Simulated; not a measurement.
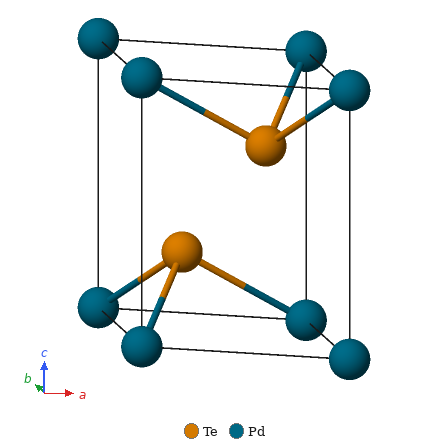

System: Te₂Pd, space group P-3m1 (No. 164). The picture shows the conventional cell.

The cell holds 3 atoms.

Calculation: volume and cell lengths of one structure relaxed by several density functionals; plane waves with PAW datasets, Γ-centred k mesh. All runs: no spin polarisation.

occupations Gaussian; smearing width 0.1 eV.

The space group named is that of the starting cell.

Describe the result: the volume by functional. The cases: PBEsol; PBE; PBE+D3(BJ).

PBEsol gives 23.87 Å³/atom, PBE+D3(BJ) 23.87 Å³/atom and PBE 25.30 Å³/atom.

| functional | volume (Å³/atom) |
| --- | --- |
| PBEsol | 23.87 |
| PBE | 25.30 |
| PBE+D3(BJ) | 23.87 |

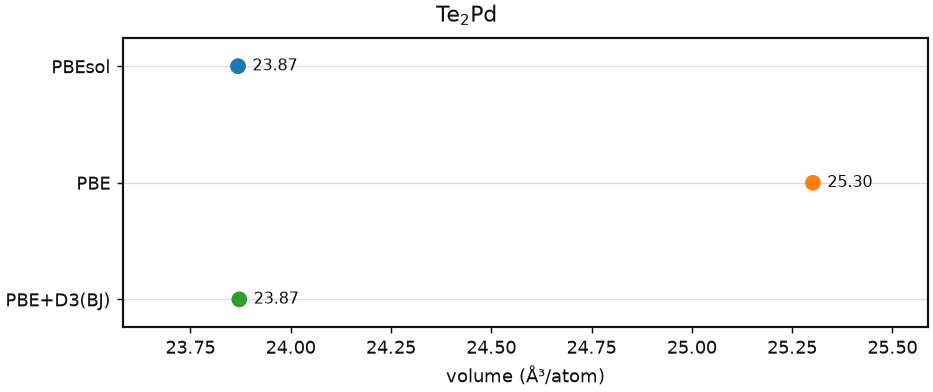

Timing: 3 of the runs behind this (inputs of 3 atoms) needed 26 to 41 s of wall time each, on one thread of AMD EPYC 9R45 (Zen 5). The hosts were shared, so the times are rough. The program was a development build.
